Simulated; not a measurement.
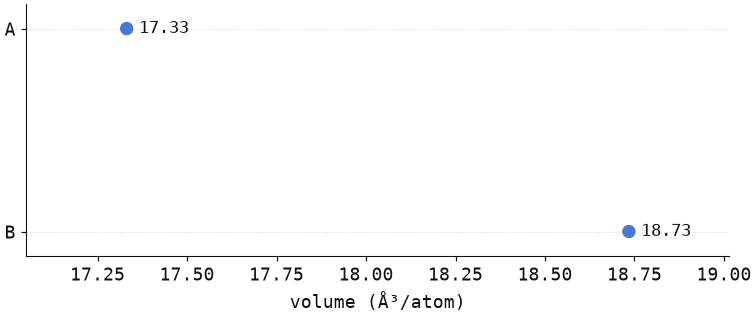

The figure shows the volume by functional for SnO, space group Pmn2_1 (No. 31). The labels are replaced by letters. In alphabetical order the cases are: LDA; PBE+D3(BJ).

The given structure:
```xyz
4
Lattice="3.3550 0.0000 0.0000 0.0000 5.6741 0.0000 0.0000 0.0000 4.2220" Properties=species:S:1:pos:R:3 pbc="T T T"
Sn    0.0000    1.3159    2.1665
Sn    1.6775    4.3582    0.0555
O     0.0000    5.0570    3.1110
O     1.6775    0.6171    1.0000
```

Computed with an electronic-structure code: volume and cell lengths of one structure relaxed by several density functionals; plane waves with PAW datasets, Γ-centred k mesh. All runs: no spin polarisation.

```json
{"setting": "occupations", "value": "Gaussian"}
{"setting": "smearing width", "value": "0.02 eV"}
```

The space group named is that of the starting cell.

Which letter stands for which functional?

A: LDA (17.3 Å³/atom); B: PBE+D3(BJ) (18.7 Å³/atom).

Wall-clock times with 4 atoms in the input, where recorded: LDA cell relaxation, 7.4 min; PBE+D3(BJ) cell relaxation, 8.1 min. They ran on one thread of Intel Xeon at 2.5 GHz (Skylake/Cascade Lake). This isn't a like-for-like benchmark. The hosts were shared with other jobs. The program was a development build.
